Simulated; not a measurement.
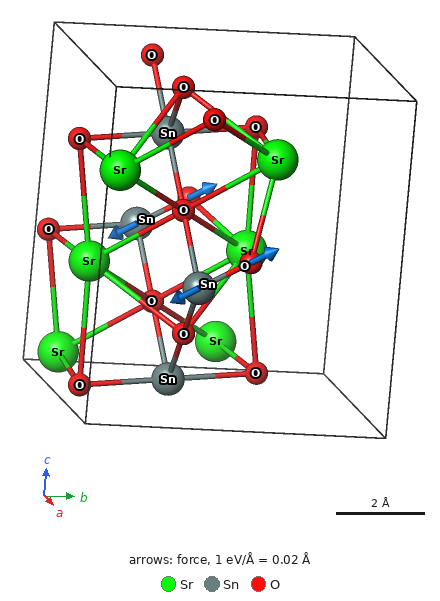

Starting geometry of a defect cell of composition Sr6Sn3O11 (cell charge +2) (started half-way along a vacancy jump, in the symmetry of that start) with the computed forces as blue arrows. A ball-and-stick model of the cell of the calculation, reduced to other axes (origin shifted), seen slightly off an axis. Lengths and directions refer to the drawn axes.

Method: DFT PBE, scalar-relativistic, plane waves, PAW. Set-up: plane-wave cutoff 420 eV; k-point mesh 4 × 4 × 4; occupations gaussian; smearing width 0.05 eV; no spin polarisation; atoms relaxed in a fixed cell; force threshold 0.02 eV/Å; at most 60 steps.

### What follows when this structure is relaxed?

It isn't relaxed: the largest force vector, on a Sn atom, is 41.05 eV/Å. The final displacements have little in common with the starting forces (cosine between the two patterns 0.19). After 7 geometry steps the energy has fallen by 8.435 eV per cell of the calculation. The largest force component goes from 30 to 0.0072 eV/Å. The largest move is that of an O atom, 0.89 Å roughly along [−2 3 −1]. Largest moves by element: O 0.89 Å, Sr 0.28 Å, Sn 0.16 Å. The cell stays as it was. Near-neighbour distances that change, for instance: O–Sr 3.591 → 2.504 Å, O–Sr 2.918 → 3.606 Å, O–Sn 1.463 → 2.011 Å, O–Sr 2.768 → 3.280 Å. New near contacts form: O–Sr (3.59 → 2.50 Å). Bond angles that change, for instance: Sr–O–Sn 180.0° → 145.9°, O–Sn–O 134.7° → 101.6°, Sn–O–Sn 180.0° → 152.2°.

Limits of the set-up: the periodic images lie only 5.8 Å apart, so the values are limited by the cell's size; the cell is charged, on a uniform background, and energies carry no finite-size correction.

Cost: the PBE relaxation behind this (20 atoms in its input) took 6.6 min of wall time on 4 threads of Arm Neoverse V1, with a peak memory of 1.4 GiB. Launch command: `dft run input.yaml --threads 4 --pin off --max-ram 9216MiB --backend cpu --events-out ev --progress --plain --runs-dir out`. The host was shared, and the program was a development build.
